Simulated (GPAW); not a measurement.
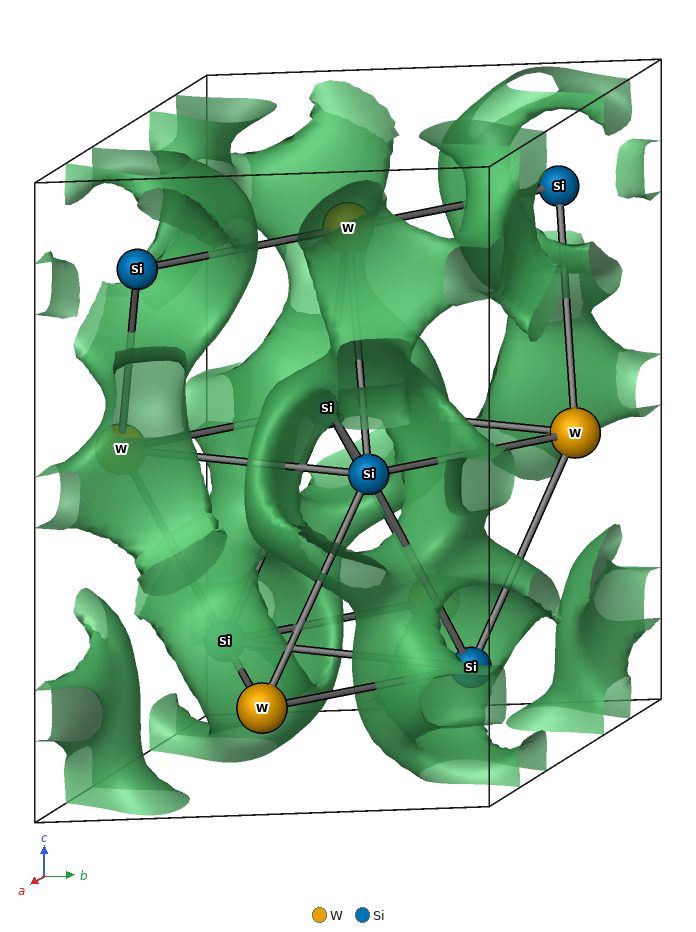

Figure 1: Si2W. Isosurface of the electron localisation function at 0.55 (green), seen slightly off an axis. Core shells and regions of very low density are left out. Sticks mark near contacts.

Space group P6₂22; a structure from a database of computed crystals, not necessarily the ambient phase; computed pressure about −5 GPa in this cell.

Theory: Kohn-Sham DFT of a periodic cell, PBEsol, PAW data sets made by gpaw-setup for the functional (GPAW 26.7.0).

In a PAW calculation such maps are meaningful between the atoms, not at the nuclei.

Q: Identify the bonds, lone pairs and shells in this picture.

A: At this value the surface marks out channels that run through the cell in one direction, counted in one cell of 9 atoms. Any copies at cell faces, edges or corners count once. Along the contacts the grid gives the following. Si–Si (2.57 Å): the ELF peaks at about 0.65 between the atoms. Si–W (2.59 Å): the ELF peaks at about 0.65 in the valence shell of Si, 1.0 Å from its nucleus, and is about 0.45 at the midpoint.

Run time: the PBEsol single point behind this (9 atoms in its input) took 17 min (wall time) on one thread of Intel Xeon at 2.5 GHz (Skylake/Cascade Lake). The host was shared, so the time is rough.
